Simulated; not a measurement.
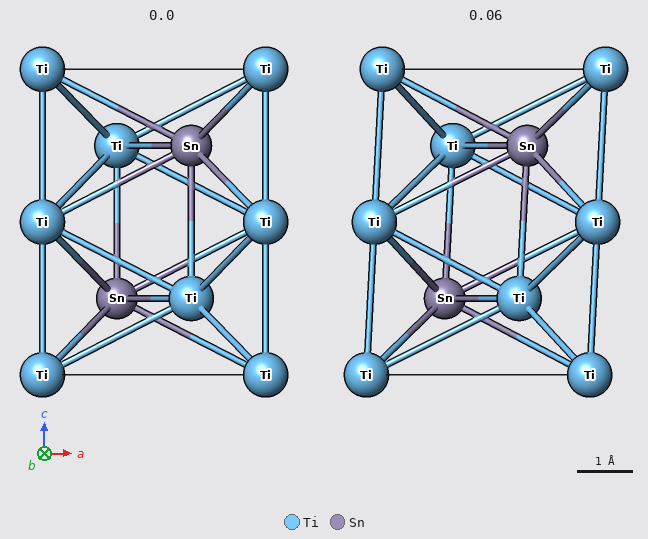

A crystal of Ti₂Sn (set up in P6_3/mmc), under shear of c along a (cell held, atoms relaxed), with energies (extrapolated to zero smearing) counted from the relaxed crystal, which is the row at zero. The picture shows the first and the last member. A ball-and-stick model of the cell of the calculation, seen along the b axis.

Computed with an electronic-structure code: DFT PBEsol, scalar-relativistic, plane waves, PAW. Set-up: plane-wave cutoff 420 eV; k-point mesh 12 × 12 × 6; occupations gaussian; smearing width 0.1 eV; no spin polarisation; atoms relaxed in a fixed cell; force threshold 0.008 eV/Å.

```
strain  energy (meV/atom)  a (Å)  c (Å)
   0.0               0.00  4.693  5.565
  0.01               0.31  4.693  5.566
  0.02               1.22  4.693  5.567
  0.03                  ?      ?      ?
  0.04               4.88  4.693  5.570
  0.06              10.96  4.693  5.575
```

Question: One row is withheld. What does the calculation give there?

Answer: A parabola through three neighbouring rows (0.01, 0.02, 0.04) gives, with Lagrange weights, (−0.3333)(0.31) + (1.0000)(1.22) + (0.3333)(4.88) = 2.74 meV/atom. The calculation gives 2.75 meV/atom (a = 4.693 Å, c = 5.568 Å). The estimate is 0.01 meV/atom too low. From the first member to the last: Sn–Ti 3.046 → 3.112 Å, Ti–Ti 3.046 → 2.980 Å, Ti–Ti 3.046 → 3.109 Å.

The whole series:

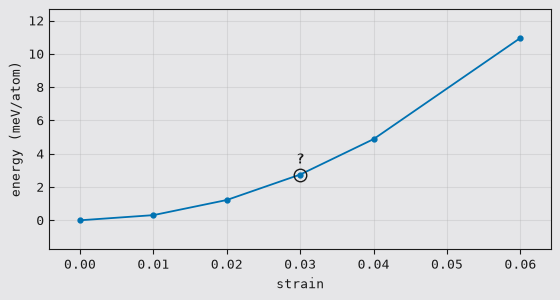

Whether another phase lies lower wasn't checked.

Wall time of the runs with 6 atoms in the input, where recorded: PBEsol single point, 19 s; PBEsol relaxation (5 runs), 2.1 to 5.5 min each. They ran on one thread of Arm Neoverse V1. Launch command: `dft run input.yaml --threads 1 --pin off --max-ram 2560MiB --backend cpu --events-out ev --progress --plain --runs-dir out`. This isn't a like-for-like benchmark. The hosts were shared, so the times are rough. The program was a development build.
